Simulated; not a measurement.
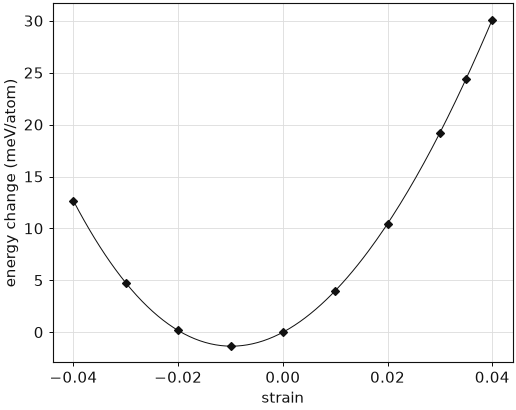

Plotted: energy change against strain.

Computed with an electronic-structure code: homogeneous strain of a crystal along one Voigt pattern with engineering shear, fractional coordinates fixed, by plane-wave density functional theory with PAW datasets, free energies less that of the undisturbed cell; scalar-relativistic. Level: PBEsol, no spin polarisation.

Question: For which of these solids was it computed?
A. AlRu, Pm-3m (No. 221), 13.4 Å³/atom, strain pattern [1, 0, 0, 0, 0, 0]
B. SnSe₂, P-3m1 (No. 164), 25.9 Å³/atom, strain pattern [1, -1, 0, 0, 0, 0]
C. Ir, Fm-3m (No. 225), 14.1 Å³/atom, strain pattern [0, 0, 1, 0, 0, 0]
D. AlNi, Pm-3m (No. 221), 11.7 Å³/atom, strain pattern [0, 0, 0, 0, 1, 0]

Answer: A, AlRu: energy change from −1.34 meV/atom to 30.12 meV/atom. The others give: Ir, energy change from 0 meV/atom to 100 meV/atom; AlNi, energy change from 0.00 meV/atom to 7.45 meV/atom; SnSe₂, energy change from 0.00 meV/atom to 48.56 meV/atom.

For AlNi, limits of the calculation: no spin polarisation, a magnetic state may lie lower.

For AlRu, limits of the calculation: reference crystal is not relaxed.

For Ir, limits of the calculation: reference crystal is not relaxed.

For SnSe₂, limits of the calculation: gap closes along the scan on a mesh chosen for the insulator.

Run times: 35 of the runs behind this (PBEsol single point) needed 2.8 to 59 s of wall time each (median 18 s), on 1 to 2 threads of various Arm Neoverse and Intel Xeon processors. Launch command of the longest: `dft run input.yaml --threads 1 --pin off --max-ram 2560MiB --backend cpu --events-out ev --progress --plain --runs-dir out`. The hosts were shared, and the program was a development build.
